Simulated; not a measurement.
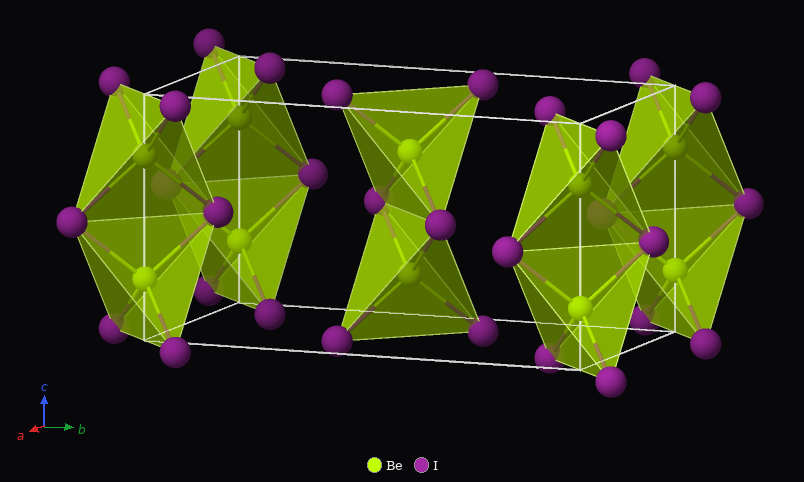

The image is a polyhedral drawing of a crystal, viewed slightly off an axis. The conventional unit cell is outlined; an atom on or near a face, edge or corner is repeated at each equivalent position. A few atoms beyond the faces are included.

BeI2, space group Ibam (No. 72), a = 5.991 Å, b = 11.329 Å, c = 6.004 Å, α = 90.00°, β = 90.00°, γ = 90.00°. The cell started as a structure based on an entry of the Crystallography Open Database. Earlier steps of the study, as a rule a relaxation of our own, may have changed the cell and positions, so they can lie some per cent off the listed ones. It went into a calculation with the program.

This one geometry was computed with an electronic-structure code (DFT, plane waves, PAW) at three levels of theory: r2SCAN, HSE06 and PBE.

How does the band gap change with the level of theory?

PBE: a gap of 3.81 eV, indirect; r2SCAN: a gap of 4.25 eV, indirect; HSE06: a gap of 4.78 eV, indirect.

Collect the results in a table.

| level | cutoff (eV) | k-mesh of the run's cell | gap (eV) | pressure (GPa) |
| --- | --- | --- | --- | --- |
| r2SCAN | 500 | 6×6×6 | 4.25 | 0.6 |
| HSE06 | 420 | 4×4×4 | 4.78 | 0.4 |
| PBE | 420 | 6×6×6 | 3.81 | 0.9 |

Gaps are taken on the k-mesh, the band path or extra points of each run.

Wall-clock times with 6 atoms in the input: PBE single point, 8.7 s; r2SCAN single point, 22 s; HSE06 single point, 4.4 min. They ran on 4 threads of Arm Neoverse V1. Launch command: `dft run input.yaml --threads 4 --pin off --max-ram 4608MiB --backend cpu --events-out ev --progress --plain --runs-dir out`. Each time covers all that its run computed. The hosts were shared with other jobs. The program was a development build.
